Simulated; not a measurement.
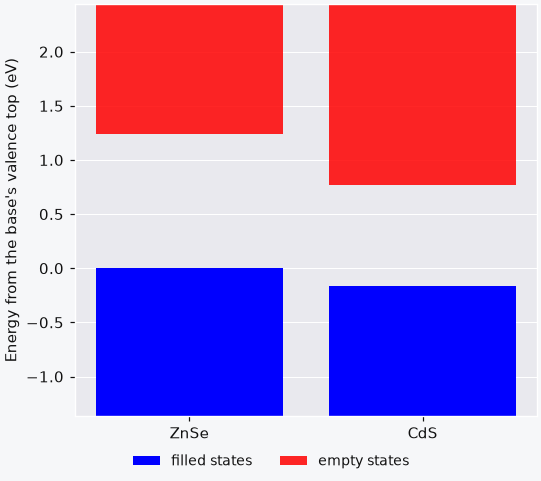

Band line-up at the interface of ZnSe(110) with a film of CdS(110) strained to its plane (in-plane strains −3.3 and −3.3 %); bulk band edges are aligned through the mean electrostatic potential of the relaxed stack. Computed with an electronic-structure code: DFT PBEsol, scalar-relativistic, plane waves, PAW.

### What are the offsets and the type of line-up?

Going from ZnSe to CdS, the valence top moves by −0.16 eV and the conduction bottom by −0.47 eV. The line-up is type II (staggered): electrons collect in CdS and holes in ZnSe.

### What are the two gaps?

The gap of ZnSe is 1.24 eV and that of the strained CdS 0.94 eV.

Semilocal gaps are too small, which bears most on the conduction side.
